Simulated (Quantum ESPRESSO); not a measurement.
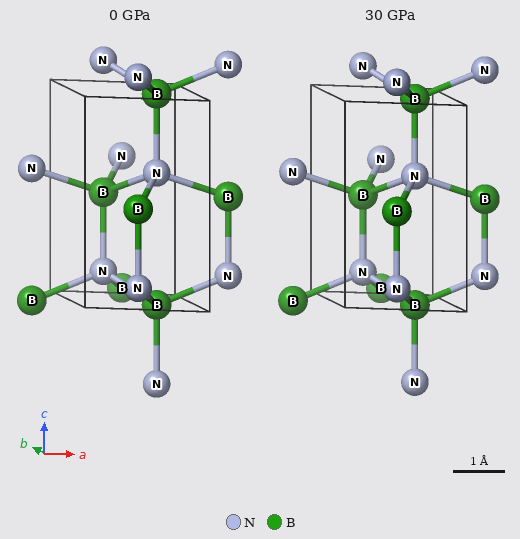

A crystal of BN (set up in P6_3mc), relaxed (cell and atoms) at several target pressures. The picture shows the first and the last member. A ball-and-stick model of the cell of the calculation, seen slightly off an axis.

Computed with Quantum ESPRESSO 7.5: PBE, SSSP 1.3 efficiency PBE. (plane-wave cutoff 938.8 eV; k-point mesh 12 × 12 × 6; occupations fermi-dirac; smearing width 0.05 eV; no spin polarisation)

```tsv
pressure (GPa)	volume (Å³/atom)	a (Å)	c (Å)
0	5.952	2.552	4.221
2	?	?	?
5	5.874	2.541	4.203
10	5.801	2.530	4.185
20	5.667	2.511	4.153
30	5.546	2.492	4.124
```

One row is withheld. What does the calculation give there?

Answer. Murnaghan's form V = V₀(1 + B′P/B₀)^(−1/B′), with V₀ = 5.952 Å³ from the row at zero pressure, fits the other rows with B₀ = 371 GPa and B′ = 3.76 (largest miss 0.000 Å³). At 2 GPa it gives 5.952 × (1 + 3.76 × 2/371)^(−1/3.76) = 5.920 Å³ per atom. The calculation gives 5.920 Å³/atom (a = 2.548 Å, c = 4.213 Å). The estimate is right to the digits shown. From the first member to the last: B–N 1.581 → 1.543 Å, B–N 1.566 → 1.530 Å.

The whole series:

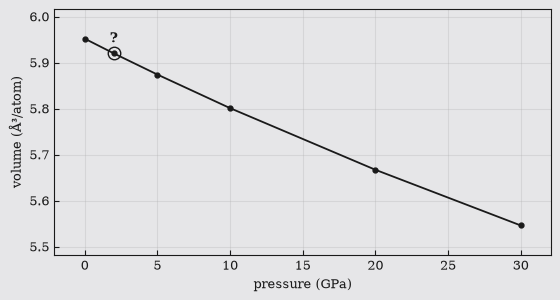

Run times: 6 timed runs behind this (PBE cell relaxation; inputs of 4 atoms) needed 99 s to 2.1 min of wall time each (median 1.7 min), on one thread of Arm Neoverse V1. Launch command: `OMP_NUM_THREADS=1 pw.x -in pw.in > pw.out`. The hosts were shared with other jobs, which can slow a run.
